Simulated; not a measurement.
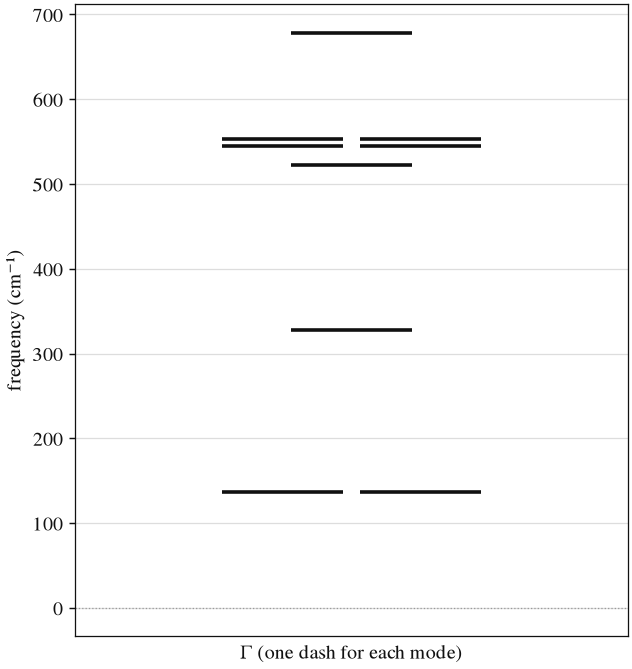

The figure shows the zone-centre optical phonon frequencies (the three acoustic modes are left out).

Calculation: harmonic phonon frequencies at the zone centre with atoms at rest in the given cell, without the long-range term of polar modes, the three translations left out, imaginary frequencies are negative; plane waves with PAW datasets, Γ-centred k mesh. Level: PBEsol, no spin polarisation.

For which of these solids was it computed?
A. Au, P6_3/mmc (No. 194), 17.0 Å³/atom
B. Ru, P6_3/mmc (No. 194), 13.1 Å³/atom
C. GaN, P6_3mc (No. 186), 11.4 Å³/atom

Answer. C, GaN: modes from 136.4 to 677.9 cm⁻¹. The others give: Ru, modes from 205.7 to 276.5 cm⁻¹; Au, modes from 39.6 to 146.0 cm⁻¹.

For Au, limits of the calculation: metal sensitive to the k mesh.

For GaN, limits of the calculation: response not fully shown to be converged on the k mesh.

For Ru, limits of the calculation: metal sensitive to the k mesh.

Cost: 3 timed runs behind this (PBEsol phonon) needed 28 s to 5.4 min of wall time each, on one thread of AMD EPYC 9R45 (Zen 5) or Intel Xeon Platinum 8259CL (Skylake/Cascade Lake). The hosts were shared, so the times are rough. The program was a development build.
